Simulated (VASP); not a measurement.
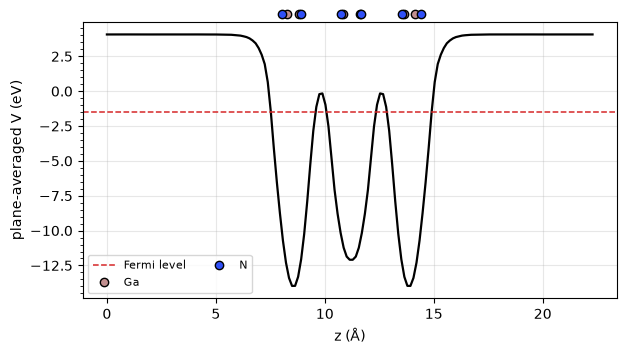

The picture shows: GaN (slab). Plane average of the electrostatic potential (local pseudopotential plus Hartree) felt by an electron across the slab. Circles mark the heights of the atoms.

All numbers below come from VASP 6.6.1, Kohn-Sham DFT of a periodic cell, PBEsol, VASP PAW PBE potentials, recommended.

Core electrons are frozen (PAW), and the valence fields are smoothed inside the atomic spheres.

```xyz
12
Lattice="3.1800 0.0000 0.0000 0.0000 5.1660 0.0000 0.0000 0.0000 22.4259" Properties=species:S:1:pos:R:3 pbc="T T T"
Ga    0.0000    0.1321    8.2855
Ga    1.5900    2.5413    8.8031
Ga    1.5900    5.1483   10.8214
Ga    0.0000    2.5653   11.6045
Ga    0.0000    5.1243   13.6228
Ga    1.5900    2.7151   14.1404
N     0.0000    1.9220    8.0143
N     1.5900    4.4780    8.9013
N     1.5900    1.9221   10.7492
N     0.0000    4.5051   11.6767
N     0.0000    1.8950   13.5246
N     1.5900    4.5050   14.4116
```

### How far above the Fermi level of the calculation is the vacuum level?

5.5 eV. The slab has a gap, so where the Fermi level lies in it, or at its edge, is a convention, and this isn't a work function in the metallic sense.

### How thick is the slab, and how wide the vacuum?

The outermost nuclei are 6.4 Å apart, in 6 atomic planes; the rest of the cell's height, 16.0 Å, is vacuum.

Cost: the VASP run behind this needed 2.5 min on 8 MPI ranks of Intel Xeon Platinum 8488C (Sapphire Rapids). Command: `mpirun -np 8 vasp_std > vasp.out`. The host was shared with other jobs, which can slow a run.
